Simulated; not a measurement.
**Ga2HgTe4: density, localisation and related maps**

```
Ga Hg Te
1.0
     6.26709    0.00000    0.00000
     0.00000    6.26709    0.00000
     0.00000    0.00000   12.00974
Ga Hg Te
4 2 8
Direct
  0.00000 0.00000 0.50000
  0.50000 0.50000 0.00000
  0.50000 0.00000 0.25000
  0.00000 0.50000 0.75000
  0.00000 0.00000 0.00000
  0.50000 0.50000 0.50000
  0.77586 0.24720 0.36144
  0.27586 0.74720 0.86144
  0.24720 0.22414 0.63856
  0.74720 0.72414 0.13856
  0.25280 0.27586 0.13856
  0.75280 0.77586 0.63856
  0.22414 0.75280 0.36144
  0.72414 0.25280 0.86144
```

Space group I-4; a cell that goes back to a database of computed crystals (as listed there, or changed since), not necessarily the ambient phase; started from the database_82 prototype, which need not be the ambient phase.

These are results of an electronic-structure code, DFT PBE, scalar-relativistic, plane waves, PAW, not measurements.

Core electrons are frozen (PAW), and the valence fields are smoothed inside the atomic spheres.

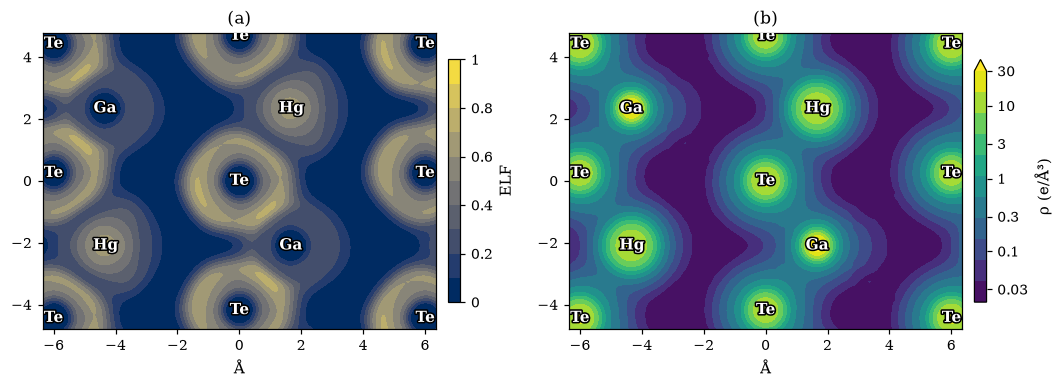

Figure 1. (a) ELF; (b) valence pseudo-density on the (110) plane of the conventional cell.

**What does the map show?**

- The plane passes through Ga, Hg and Te nuclei.
- Ga–Te (2.67 Å): ρ at the midpoint is about 0.43 e/Å³; the ELF peaks at about 0.75 between the atoms.
- Hg–Te (2.88 Å): ρ is about 0.34 e/Å³ halfway; the ELF is about 0.40 at the midpoint and 0.25 at its lowest between the atoms.
- Between the atoms the lowest density in this plane is 0.009 e/Å³.
- The features right at Ga and Hg lie inside the PAW spheres, where the map follows smoothed inner orbitals and isn't to be read closely.

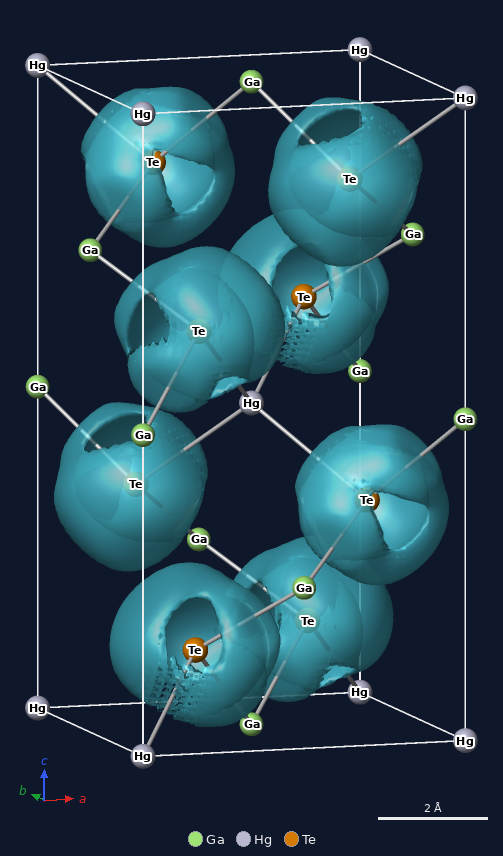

Figure 2. Isosurface of the ELF at 0.6 (cyan), seen at an oblique angle. Core shells and regions of very low density are left out. Sticks mark near contacts.

**What do the ELF domains correspond to?**

At this value the surface marks out eight regions on Te in which the atom's valence shell and bonds are merged, counted in one cell of 14 atoms. Any copies at cell faces, edges or corners count once.

**Does the calculation make it a metal, or give it a gap?**

It is gapped, with a Kohn–Sham gap of 0.67 eV at the computed k-points, an upper bound to the gap of this method.

Time and hardware: the PBE cell relaxation behind this (7 atoms in its input) took 6.8 min (wall time) on one thread of Arm Neoverse V1, with a peak memory of 0.73 GiB. The command was `dft run input.yaml --threads 1 --pin off --max-ram 2560MiB --backend cpu --events-out ev --progress --plain --runs-dir out`. The host was shared, so the time is rough. The program was a development build.
